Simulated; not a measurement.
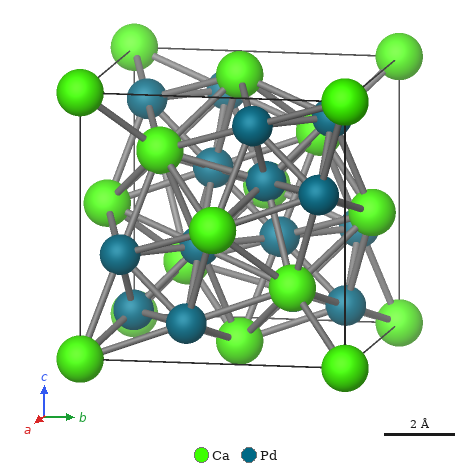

This ball-and-stick model is shown slightly off an axis. One conventional unit cell is framed, with atoms on its boundary repeated.

CaPd₂, cubic Laves phase (C15, MgCu₂ type), space group Fd-3m (No. 227), a = 7.740 Å, b = 7.740 Å, c = 7.740 Å, α = 90.00°, β = 90.00°, γ = 90.00°. The model was built from a structure listed in the Materials Project. Earlier steps of the study may have refined or changed the cell and positions. It went into a calculation with the program.

This one geometry was computed with an electronic-structure code (DFT, plane waves, PAW) at four levels of theory: PBE with spin-orbit coupling, r2SCAN, LDA and PBE.

Which level gives the highest pressure at this volume, and what does that say about its equilibrium volume?

Highest: PBE with spin-orbit coupling (0.0 GPa) and PBE (0.0 GPa), which points to the largest equilibrium volume. Lowest, with the smallest volume: LDA (-8.8 GPa). Levels within 0.5 GPa of each other can't be told apart.

How does the band gap change with the level of theory?

All levels give a metal.

Collect the results in a table.

| level | cutoff (eV) | k-mesh of the run's cell | gap (eV) | pressure (GPa) |
| --- | --- | --- | --- | --- |
| PBE with spin-orbit coupling | 420 | 8×8×8 | metal | 0.0 |
| r2SCAN | 500 | 8×8×8 | metal | -2.7 |
| LDA | 420 | 8×8×8 | metal | -8.8 |
| PBE | 420 | 8×8×8 | metal | 0.0 |

Gaps are taken on the k-mesh, the band path or extra points of each run.

Wall time of the runs with 6 atoms in the input: LDA single point, 66 s; PBE single point, 70 s; r2SCAN single point, 1.9 min; PBE single point with spin-orbit coupling, 5.5 min. They ran on one thread (processor not recorded). This isn't a like-for-like benchmark. The program was a development build.
